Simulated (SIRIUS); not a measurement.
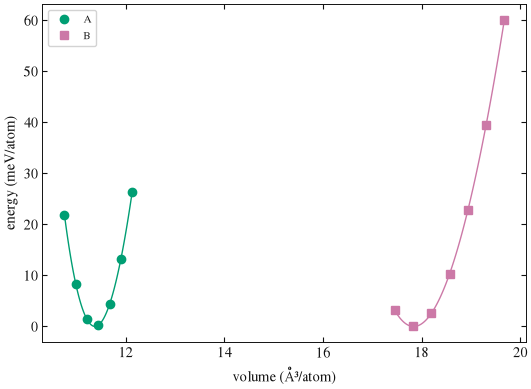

The figure compares two calculations of the energy against volume, each curve from its own zero. The first is for YN, space group F-43m (No. 216).

The cell holds 2 atoms.

Method: all-electron LAPW DFT, no spin polarisation; energies at scaled volumes of the given cell, shape and fractions fixed, counted from the fit's minimum, third-order Birch-Murnaghan fit (SIRIUS 7.12.0). Level: PBEsol.

```json
{"setting": "k mesh", "value": "9×9×9"}
{"setting": "occupations", "value": "Fermi–Dirac"}
{"setting": "smearing width", "value": "0.05 eV"}
{"setting": "potentials", "value": "all electron FP LAPW"}
{"setting": "program settings", "value": "basis apw+lo standard, gk cutoff 4.38 1/bohr, pw cutoff 23 1/bohr"}
```

In the second, Y is replaced by Ga on all its sites, which gives GaN in the same structure.

Question: Which of A and B is the second calculation, and what did the change do?

Answer: A. The equilibrium volume falls from 17.84 to 11.38 Å³/atom (−36 %) and the bulk modulus rises from 118 to 188 GPa (+59 %).

V0 and the bulk modulus come from third-order Birch–Murnaghan fits.

Of two timed runs behind this (PBEsol equation of state; inputs of 2 atoms), the shorter took 9.8 min of wall time and the longer 19 min, on one thread of AMD EPYC 7571 or Arm Neoverse V2. The hosts were shared with other jobs, which can slow a run.
